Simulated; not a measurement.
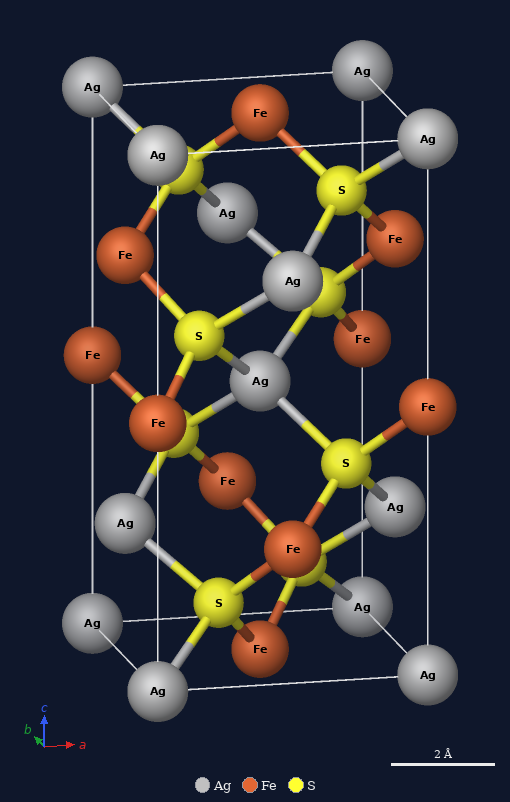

The crystal in a ball-and-stick representation, seen slightly off an axis. Atoms at the boundary of the conventional unit cell (the box) are drawn once for each face, edge or corner they touch.

The composition is FeAgS2.

> Which prototype does it follow?

Chalcopyrite.

> What are the neighbours of S?

Each S has two Ag and two Fe in a distorted tetrahedral arrangement (about 2.5 Å to Ag, 2.2 Å to Fe).

> To which atoms is each Ag bonded?

Each Ag has four S in a tetrahedral arrangement at about 2.5 Å.

> In how many dimensions do the bonds extend?

The bonds build a three-dimensional framework.

The cell started as a structure as deposited in the Crystallography Open Database. Earlier steps of the study may have refined or changed the cell and positions. It went into a calculation with the program.

Timing: the run behind this (8 atoms in its input) took 54 s (wall time) on 2 threads of Arm Neoverse V2, with a peak memory of 0.76 GiB. The host was shared, so the time is rough. The program was a development build.
